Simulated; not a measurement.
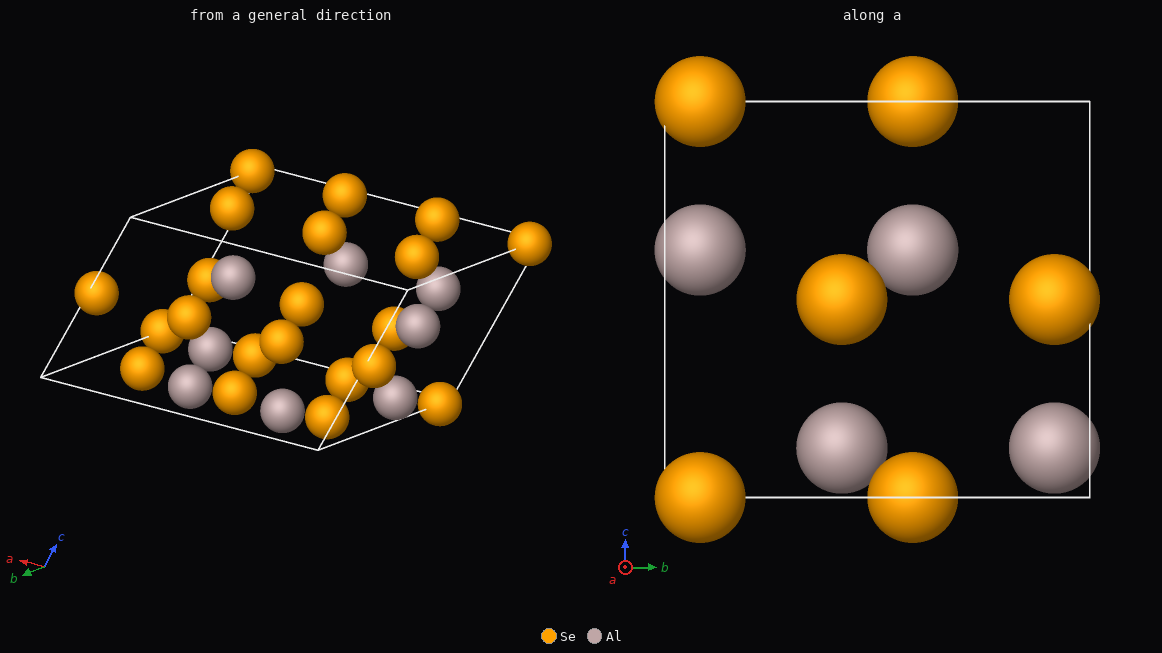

Structure drawing (spheres-only), viewed from a general direction and along the a axis. The box is the conventional unit cell; atoms on or close to its faces, edges and corners are drawn wherever they repeat.

Edges and angles: a = 11.52 Å, b = 6.64 Å, c = 7.22 Å, α = 90.00°, β = 121.10°, γ = 90.00°.

Q: What is the formula unit?

A: Al2Se3. The cell holds 8 Al, 12 Se, counting shared atoms by their share.

Q: Identify the Bravais lattice.

A: Base-centred monoclinic.

Q: What space-group symmetry does the structure have?

A: Cc (No. 9), with Se on 4a, Se on 4a, Se on 4a, Al on 4a and Al on 4a.

Note that this is a structure as deposited in the Crystallography Open Database, scaled to 96.0 % of the listed volume, and that it hasn't been relaxed. It went into a calculation with the program.

At this level of theory the cell isn't at rest (compressed, at 6 GPa and force components up to 1.3 eV/Å), so its distances can differ from those at equilibrium, the more so the softer the solid.

Time and hardware: the run behind this (10 atoms in its input) took 4.4 min (wall time) on one thread (processor not recorded). The program was a development build.
